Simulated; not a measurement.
Run report: SiO2, molecular dynamics (part 1 of 4)

The run: molecular dynamics of SiO2 (slab, 24 atoms in the cell). Method and program: DFT PBE, scalar-relativistic, plane waves, PAW, PAW set soft_1, no spin polarisation.

The structure derives from an entry of the Crystallography Open Database. The input holds or restrains some coordinates. It belongs to a series of runs on one base structure; here: dynamics from the start.

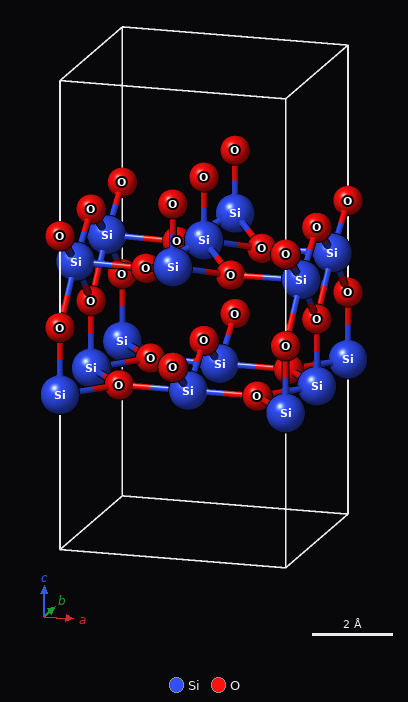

Fig. 1: The starting structure (ball-and-stick view of the cell of the calculation, with the vacuum cut short, seen slightly off an axis). An atom can appear more than once, as a periodic image.

## Results in brief

```json
{"quantity": "outcome", "value": "finished"}
{"quantity": "mean temperature over the second half", "value": "1355 K"}
{"quantity": "trajectory", "value": "80 steps, 80 fs"}
{"quantity": "ensemble", "value": "nve"}
{"quantity": "temperature in the input", "value": "1800.0 K"}
{"quantity": "time step", "value": "1 fs"}
{"quantity": "electrons treated", "value": "128"}
{"quantity": "potential energy (free energy of the electrons) (last step)", "value": "−14169.8499 eV"}
{"quantity": "Fermi energy (last step)", "value": "−0.308 eV"}
{"quantity": "largest force (length of the vector) (last step), held atoms and coordinates included", "value": "8.225 eV/Å"}
{"quantity": "hardware", "value": "1 thread of Arm Neoverse V2, 24 GiB of memory available, shared host"}
{"quantity": "wall time", "value": "11 min"}
{"quantity": "peak memory", "value": "0.79 GiB"}
```

The k-point mesh may be coarse for a cell of this size, so the results may not be converged. So short a trajectory is not equilibrated.

## Input file
```yaml
crystal:
  lattice:
    - [5.920605, 0.0, 0.0]
    - [0.0, 5.3368, 0.0]
    - [0.0, 0.0, 17.771416]
  atoms:
    - { symbol: Si, position: [0.0, 0.0, 0.0562701] }
    - { symbol: Si, position: [0.5, 0.25, 0.0562701] }
    - { symbol: O, position: [1.0, 0.0, 0.15458015] }
    - { symbol: O, position: [0.1941, 0.25, 0.0562701] }
    - { symbol: O, position: [0.5, 0.0, 0.10989063] }
    - { symbol: O, position: [0.8059, 0.25, 0.0562701] }
    - { symbol: Si, position: [0.5, 0.0, 0.2566432] }
    - { symbol: Si, position: [0.0, 0.25, 0.23172065] }
    - { symbol: O, position: [0.5, 0.0, 0.34893739] }
    - { symbol: O, position: [0.68786395, 0.25, 0.23016446] }
    - { symbol: O, position: [0.0, 0.0, 0.28877791] }
    - { symbol: O, position: [0.31213605, 0.25, 0.23016446] }
    - { symbol: Si, position: [0.0, 0.5, 0.0562701] }
    - { symbol: Si, position: [0.5, 0.75, 0.0562701] }
    - { symbol: O, position: [1.0, 0.5, 0.15458015] }
    - { symbol: O, position: [0.1941, 0.75, 0.0562701] }
    - { symbol: O, position: [0.5, 0.5, 0.10989063] }
    - { symbol: O, position: [0.8059, 0.75, 0.0562701] }
    - { symbol: Si, position: [0.5, 0.5, 0.2566432] }
    - { symbol: Si, position: [0.0, 0.75, 0.23172065] }
    - { symbol: O, position: [0.5, 0.5, 0.34893739] }
    - { symbol: O, position: [0.68786395, 0.75, 0.23016446] }
    - { symbol: O, position: [0.0, 0.5, 0.28877791] }
    - { symbol: O, position: [0.31213605, 0.75, 0.23016446] }
basis:
  ecutwfc: 420.0
kpoints:
  mp_grid: { grid: [2, 2, 1] }
hamiltonian:
  xc: pbe
  pseudopotentials: { kind: paw, paw: { folder: soft_1 } }
scf:
  occupations: { method: fermi_dirac, width: 0.05 }
  lower_state_search: "off"
md:
  timestep: 1
  n_steps: 80
  ensemble: nve
  temperature: 1800.0
  initial_velocities: maxwell_boltzmann
  seed: 490840
  constraints: [{ sites: [0, 1, 3, 5, 12, 13, 15, 17] }]
```

Run as:
```bash
dft run input.yaml --threads 1 --pin off --max-ram 3072MiB --backend cpu --events-out ev --progress --plain --runs-dir out
```

## The program's output
```
Warning: md: disabling space-group detection — thermal motion breaks the input geometry's symmetry, so no spatial operation reduces the k-mesh or symmetrises the density; time reversal is kept, so that k and −k are solved as one point where they differ and the mesh holds both, and exact exchange and, on two spinor components, a DFT+U term hold to it where the run has them: on two components no moment then forms, and a state that bears one, which a typed moment (crystal.atoms[].spin; refused beside efield: under a hybrid functional) reaches, can lie lower, under hf by electronvolts; crystal.symmetry.detect: false (a key that needs symmetry detection or time reversal refuses this as the deck is read) with time_reversal: false beside it drops time reversal too
Engine: dft, aarch64-unknown-linux-gnu
Pseudopotentials: kind: paw
Pseudopotential: Si, paw, valence charge 4, recommended cutoff 420 eV (normal), [file]
Pseudopotential: O, paw, valence charge 6, recommended cutoff 420 eV (normal), [file]
Functional definition: PBE
  parameter kappa = 0.804
  parameter beta = 0.06672455060314922
  exchange = pbe_x(kappa = kappa, mu = beta*pi^2/3)
  correlation = pbe_c(beta = beta)
Crystal: 24 atoms, lattice volume = 561.525 Å³
Basis set: ecut = 420 eV, 10957 PW (Γ), exchange–correlation on 80×72×240 points (8 copies of the dense FFT grid, shifted against one another)
Bands: 88, of which v1, the nominal top of the filled ones, is band 64 counted from 1 (63 counted from 0)
Symmetry: 1 space group operations
k-points: 4
Non-local potential: Si, projectors of the file, l = 0: 2, l = 1: 2, l = 2: 1
Non-local potential: O, projectors of the file, l = 0: 2, l = 1: 2, l = 2: 1
PAW form: soft (Blöchl's): semilocal exchange-correlation on the pseudo side does not see the compensation charge
PAW one-centre angular grid: Si, 110 points (default); XC on 64 Gauss nodes
PAW one-centre angular grid: O, 110 points (default); XC on 64 Gauss nodes
Initial density: superposition of atomic densities (neutral atoms: chi_scale 0, normalization atom)
Initial wavefunctions: pseudopotential atomic-orbital guess
Functional: x = pbe(κ = 0.804, μ = 0.2195149727645171), c = pbe(β = 0.06672455060314922)
SCF iter   1: F=—  HF=-14198.825918 eV  |F-HF|=—  |Δ(HF+E_count)|=         —  Δρ=1.23e-1  dr2=1.46e2  ethr=3.10e-3  ⟨swp⟩=7.5  Hψ=1837  notcnv=0  defer=30
preconditioner: auto → Resta (q_TF=auto, 2.132 Å⁻¹)  ε∞=2.0  [insulator: Δε(μ)=2.816 eV  Ē_g=17.509 eV  σ=0.050 eV  W_gap=1.00  n_scr=94 (ndim 8)  ℏωp=17.7 eV  f_vac=0.546  D(μ)=0.00/eV (n_scr^D=0)  ε∞_Penn≈2.0  vacuum switching on, ρ_ref=2.2e-2 e/Å³]
SCF iter   2: F=—  HF=-14250.881496 eV  |F-HF|=—  |Δ(HF+E_count)|=    5.21e1  Δρ=2.11e-1  dr2=1.62e3  ethr=3.10e-3  ⟨swp⟩=7.5  Hψ=1228  notcnv=0  defer=69  recentre
preconditioner: auto → LDOS  [metal: Δε(μ)=0.083 eV  Ē_g=13.983 eV  σ=0.050 eV  W_gap=0.35  n_scr=94 (ndim 8)  ℏωp=17.1 eV  f_vac=0.560  D(μ)=12.79/eV (n_scr^D=74)  β→1.0]
SCF iter   3: F=—  HF=-14187.697931 eV  |F-HF|=—  |Δ(HF+E_count)|=    6.32e1  Δρ=8.51e-2  dr2=1.07e2  ethr=3.10e-3  ⟨swp⟩=4.5  Hψ=955  notcnv=0  defer=62
SCF iter   4: F=—  HF=-14175.665105 eV  |F-HF|=—  |Δ(HF+E_count)|=    1.20e1  Δρ=4.09e-2  dr2=6.18e1  ethr=3.10e-3  ⟨swp⟩=4.0  Hψ=911  notcnv=0  defer=78
SCF iter   5: F=—  HF=-14171.483767 eV  |F-HF|=—  |Δ(HF+E_count)|=    4.18e0  Δρ=2.38e-2  dr2=5.17e0  ethr=3.10e-3  ⟨swp⟩=2.8  Hψ=560  notcnv=0  defer=76
SCF iter   6: F=—  HF=-14171.135894 eV  |F-HF|=—  |Δ(HF+E_count)|=   3.48e-1  Δρ=3.50e-2  dr2=1.48e1  ethr=3.10e-3  ⟨swp⟩=3.5  Hψ=491  notcnv=0  defer=67  recentre
SCF iter   7: F=—  HF=-14171.118449 eV  |F-HF|=—  |Δ(HF+E_count)|=   1.74e-2  Δρ=2.15e-2  dr2=5.73e0  ethr=3.10e-3  ⟨swp⟩=4.5  Hψ=549  notcnv=0  defer=55
SCF iter   8: F=—  HF=-14171.089503 eV  |F-HF|=—  |Δ(HF+E_count)|=   2.89e-2  Δρ=2.39e-2  dr2=5.42e0  ethr=3.10e-3  ⟨swp⟩=3.0  Hψ=446  notcnv=0  defer=61
SCF iter   9: F=—  HF=-14170.565621 eV  |F-HF|=—  |Δ(HF+E_count)|=   5.24e-1  Δρ=7.58e-3  dr2=8.87e-1  ethr=3.10e-3  ⟨swp⟩=3.2  Hψ=370  notcnv=0  defer=61
SCF iter  10: F=—  HF=-14170.553980 eV  |F-HF|=—  |Δ(HF+E_count)|=   1.16e-2  Δρ=4.32e-3  dr2=2.59e-1  ethr=6.93e-4  ⟨swp⟩=2.5  Hψ=432  notcnv=0  defer=59
SCF iter  11: F=—  HF=-14170.539928 eV  |F-HF|=—  |Δ(HF+E_count)|=   1.41e-2  Δρ=7.66e-3  dr2=5.17e-1  ethr=2.02e-4  ⟨swp⟩=3.2  Hψ=456  notcnv=0  defer=59
SCF iter  12: F=—  HF=-14170.528051 eV  |F-HF|=—  |Δ(HF+E_count)|=   1.19e-2  Δρ=4.42e-3  dr2=1.64e-1  ethr=2.02e-4  ⟨swp⟩=2.0  Hψ=419  notcnv=0  defer=59
SCF iter  13: F=—  HF=-14170.524600 eV  |F-HF|=—  |Δ(HF+E_count)|=   3.45e-3  Δρ=2.64e-3  dr2=5.40e-2  ethr=1.28e-4  ⟨swp⟩=2.0  Hψ=345  notcnv=0  defer=59
SCF iter  14: F=—  HF=-14170.523007 eV  |F-HF|=—  |Δ(HF+E_count)|=   1.59e-3  Δρ=7.87e-4  dr2=4.03e-3  ethr=4.22e-5  ⟨swp⟩=1.0  Hψ=293  notcnv=0  defer=59
SCF iter  15: F=—  HF=-14170.522964 eV  |F-HF|=—  |Δ(HF+E_count)|=   4.29e-5  Δρ=4.27e-4  dr2=1.41e-3  ethr=3.15e-6  ⟨swp⟩=1.0  Hψ=293  notcnv=0  defer=59
SCF iter  16: F=—  HF=-14170.522964 eV  |F-HF|=—  |Δ(HF+E_count)|=   7.02e-7  Δρ=1.74e-4  dr2=2.23e-4  ethr=1.10e-6  ⟨swp⟩=1.2  Hψ=297  notcnv=0  defer=59
SCF iter  17: F=—  HF=-14170.522970 eV  |F-HF|=—  |Δ(HF+E_count)|=   6.73e-6  Δρ=9.53e-5  dr2=6.68e-5  ethr=1.74e-7  ⟨swp⟩=2.0  Hψ=416  notcnv=0  defer=59
SCF iter  18: F=—  HF=-14170.522028 eV  |F-HF|=—  |Δ(HF+E_count)|=   9.42e-4  Δρ=3.22e-5  dr2=7.67e-6  ethr=5.22e-8  ⟨swp⟩=2.2  Hψ=461  notcnv=0  defer=59
SCF iter  19: F=—  HF=-14170.521974 eV  |F-HF|=—  |Δ(HF+E_count)|=   5.36e-5  Δρ=1.41e-5  dr2=1.34e-6  ethr=5.99e-9  ⟨swp⟩=2.0  Hψ=481  notcnv=0  defer=59
SCF iter  20: F=—  HF=-14170.521975 eV  |F-HF|=—  |Δ(HF+E_count)|=   7.00e-7  Δρ=9.34e-6  dr2=4.20e-7  ethr=1.05e-9  ⟨swp⟩=2.5  Hψ=501  notcnv=0  defer=59
SCF iter  21: F=—  HF=-14170.521976 eV  |F-HF|=—  |Δ(HF+E_count)|=   9.77e-7  Δρ=6.40e-6  dr2=2.12e-7  ethr=3.28e-10  ⟨swp⟩=2.8  Hψ=474  notcnv=0  defer=59
SCF iter  22: F=—  HF=-14170.521977 eV  |F-HF|=—  |Δ(HF+E_count)|=   5.92e-7  Δρ=3.10e-6  dr2=6.11e-8  ethr=1.65e-10  ⟨swp⟩=2.2  Hψ=479  notcnv=0  defer=59
SCF iter  23: F=-14170.521977 eV  HF=-14170.521977 eV  |F-HF|=3.63e-8  |Δ(HF+E_count)|=   2.71e-7  Δρ=1.48e-6  dr2=1.80e-8  ethr=1.87e-11  ⟨swp⟩=5.0  Hψ=1296  notcnv=0
SCF 1 converged in 23 iterations: F = -14170.521977 eV  dr2 = 1.80e-8
  greatest PAW one-centre occupation: 0.882 electrons in one spin orbital (limit 2), on the O atom at site 20 (counted from 0), in its partial waves of l = 0
md step     0: t =     0.00 fs  T =  1800.0 K  F+E_penalty+E_count = -14170.52197707 eV  E_kin = 3.722688 eV  conserved = -14166.79928910 eV  (23 SCF iters)
Initial density: handed on by an earlier stage of this run
Initial wavefunctions: those handed on with the density
iter 1 solved again at ethr=1.35e-3 eV; its pass at ethr=3.10e-3 eV (dr2=1.73e0 eV) is discarded
SCF iter   1: F=—  HF=-14170.525590 eV  |F-HF|=—  |Δ(HF+E_count)|=         —  Δρ=1.26e-2  dr2=1.71e0  ethr=1.35e-3  ⟨swp⟩=5.0  Hψ=1659  notcnv=0
preconditioner: auto → LDOS  [metal: Δε(μ)=0.004 eV  Ē_g=14.922 eV  σ=0.050 eV  W_gap=0.02  n_scr=94 (ndim 8)  ℏωp=17.7 eV  f_vac=0.558  D(μ)=20.15/eV (n_scr^D=154)  β→1.0]
SCF iter   2: F=—  HF=-14170.396897 eV  |F-HF|=—  |Δ(HF+E_count)|=   1.29e-1  Δρ=3.50e-3  dr2=7.18e-2  ethr=1.34e-3  ⟨swp⟩=3.2  Hψ=486  notcnv=0
SCF iter   3: F=—  HF=-14170.481621 eV  |F-HF|=—  |Δ(HF+E_count)|=   8.47e-2  Δρ=5.22e-3  dr2=2.21e-1  ethr=5.61e-5  ⟨swp⟩=3.5  Hψ=795  notcnv=0  defer=33
SCF iter   4: F=—  HF=-14170.477121 eV  |F-HF|=—  |Δ(HF+E_count)|=   4.50e-3  Δρ=1.13e-3  dr2=9.89e-3  ethr=5.61e-5  ⟨swp⟩=2.0  Hψ=349  notcnv=0  defer=44
[...]
md step     1: t =     1.00 fs  T =  1781.1 K  F+E_penalty+E_count = -14170.48237203 eV  E_kin = 3.683509 eV  conserved = -14166.79886281 eV  (14 SCF iters)
[... from here on the SCF iterations and repeated set-up lines of each step are left out, up to the last step ...]
md step     2: t =     2.00 fs  T =  1725.6 K  F+E_penalty+E_count = -14170.36695815 eV  E_kin = 3.568804 eV  conserved = -14166.79815448 eV  (14 SCF iters)
md step     3: t =     3.00 fs  T =  1638.7 K  F+E_penalty+E_count = -14170.18623997 eV  E_kin = 3.389006 eV  conserved = -14166.79723369 eV  (13 SCF iters)
md step     4: t =     4.00 fs  T =  1527.0 K  F+E_penalty+E_count = -14169.95427981 eV  E_kin = 3.158107 eV  conserved = -14166.79617253 eV  (13 SCF iters)
md step     5: t =     5.00 fs  T =  1398.6 K  F+E_penalty+E_count = -14169.68753330 eV  E_kin = 2.892491 eV  conserved = -14166.79504270 eV  (8 SCF iters)
md step     6: t =     6.00 fs  T =  1261.9 K  F+E_penalty+E_count = -14169.40364012 eV  E_kin = 2.609715 eV  conserved = -14166.79392476 eV  (6 SCF iters)
md step     7: t =     7.00 fs  T =  1125.3 K  F+E_penalty+E_count = -14169.12014836 eV  E_kin = 2.327248 eV  conserved = -14166.79289996 eV  (6 SCF iters)
md step     8: t =     8.00 fs  T =   996.6 K  F+E_penalty+E_count = -14168.85320948 eV  E_kin = 2.061166 eV  conserved = -14166.79204327 eV  (4 SCF iters)
md step     9: t =     9.00 fs  T =   882.4 K  F+E_penalty+E_count = -14168.61636513 eV  E_kin = 1.824950 eV  conserved = -14166.79141467 eV  (4 SCF iters)
md step    10: t =    10.00 fs  T =   787.4 K  F+E_penalty+E_count = -14168.41959429 eV  E_kin = 1.628548 eV  conserved = -14166.79104626 eV  (12 SCF iters)
md step    11: t =    11.00 fs  T =   714.6 K  F+E_penalty+E_count = -14168.26879321 eV  E_kin = 1.477857 eV  conserved = -14166.79093649 eV  (5 SCF iters)
md step    12: t =    12.00 fs  T =   664.7 K  F+E_penalty+E_count = -14168.16578155 eV  E_kin = 1.374730 eV  conserved = -14166.79105173 eV  (5 SCF iters)
md step    13: t =    13.00 fs  T =   637.0 K  F+E_penalty+E_count = -14168.10881175 eV  E_kin = 1.317476 eV  conserved = -14166.79133571 eV  (5 SCF iters)
md step    14: t =    14.00 fs  T =   629.4 K  F+E_penalty+E_count = -14168.09343014 eV  E_kin = 1.301706 eV  conserved = -14166.79172404 eV  (6 SCF iters)
md step    15: t =    15.00 fs  T =   638.9 K  F+E_penalty+E_count = -14168.11346712 eV  E_kin = 1.321307 eV  conserved = -14166.79216028 eV  (4 SCF iters)
md step    16: t =    16.00 fs  T =   662.1 K  F+E_penalty+E_count = -14168.16192454 eV  E_kin = 1.369318 eV  conserved = -14166.79260642 eV  (4 SCF iters)
md step    17: t =    17.00 fs  T =   695.6 K  F+E_penalty+E_count = -14168.23159830 eV  E_kin = 1.438552 eV  conserved = -14166.79304670 eV  (5 SCF iters)
md step    18: t =    18.00 fs  T =   735.9 K  F+E_penalty+E_count = -14168.31537834 eV  E_kin = 1.521894 eV  conserved = -14166.79348405 eV  (6 SCF iters)
md step    19: t =    19.00 fs  T =   779.6 K  F+E_penalty+E_count = -14168.40627624 eV  E_kin = 1.612346 eV  conserved = -14166.79393012 eV  (5 SCF iters)
md step    20: t =    20.00 fs  T =   823.4 K  F+E_penalty+E_count = -14168.49731511 eV  E_kin = 1.702923 eV  conserved = -14166.79439200 eV  (14 SCF iters)
md step    21: t =    21.00 fs  T =   863.8 K  F+E_penalty+E_count = -14168.58144572 eV  E_kin = 1.786580 eV  conserved = -14166.79486580 eV  (7 SCF iters)
md step    22: t =    22.00 fs  T =   897.6 K  F+E_penalty+E_count = -14168.65163965 eV  E_kin = 1.856309 eV  conserved = -14166.79533074 eV  (6 SCF iters)
md step    23: t =    23.00 fs  T =   921.4 K  F+E_penalty+E_count = -14168.70125285 eV  E_kin = 1.905507 eV  conserved = -14166.79574559 eV  (4 SCF iters)
md step    24: t =    24.00 fs  T =   932.5 K  F+E_penalty+E_count = -14168.72467865 eV  E_kin = 1.928627 eV  conserved = -14166.79605190 eV  (5 SCF iters)
md step    25: t =    25.00 fs  T =   929.4 K  F+E_penalty+E_count = -14168.71824207 eV  E_kin = 1.922064 eV  conserved = -14166.79617776 eV  (6 SCF iters)
md step    26: t =    26.00 fs  T =   911.5 K  F+E_penalty+E_count = -14168.68123213 eV  E_kin = 1.885180 eV  conserved = -14166.79605262 eV  (7 SCF iters)
md step    27: t =    27.00 fs  T =   880.6 K  F+E_penalty+E_count = -14168.61689553 eV  E_kin = 1.821271 eV  conserved = -14166.79562420 eV  (4 SCF iters)
md step    28: t =    28.00 fs  T =   840.5 K  F+E_penalty+E_count = -14168.53313081 eV  E_kin = 1.738248 eV  conserved = -14166.79488327 eV  (5 SCF iters)
md step    29: t =    29.00 fs  T =   797.2 K  F+E_penalty+E_count = -14168.44254536 eV  E_kin = 1.648661 eV  conserved = -14166.79388457 eV  (5 SCF iters)
md step    30: t =    30.00 fs  T =   758.5 K  F+E_penalty+E_count = -14168.36152581 eV  E_kin = 1.568768 eV  conserved = -14166.79275763 eV  (12 SCF iters)
md step    31: t =    31.00 fs  T =   733.2 K  F+E_penalty+E_count = -14168.30809379 eV  E_kin = 1.516382 eV  conserved = -14166.79171171 eV  (4 SCF iters)
md step    32: t =    32.00 fs  T =   729.0 K  F+E_penalty+E_count = -14168.29864964 eV  E_kin = 1.507655 eV  conserved = -14166.79099470 eV  (4 SCF iters)
```
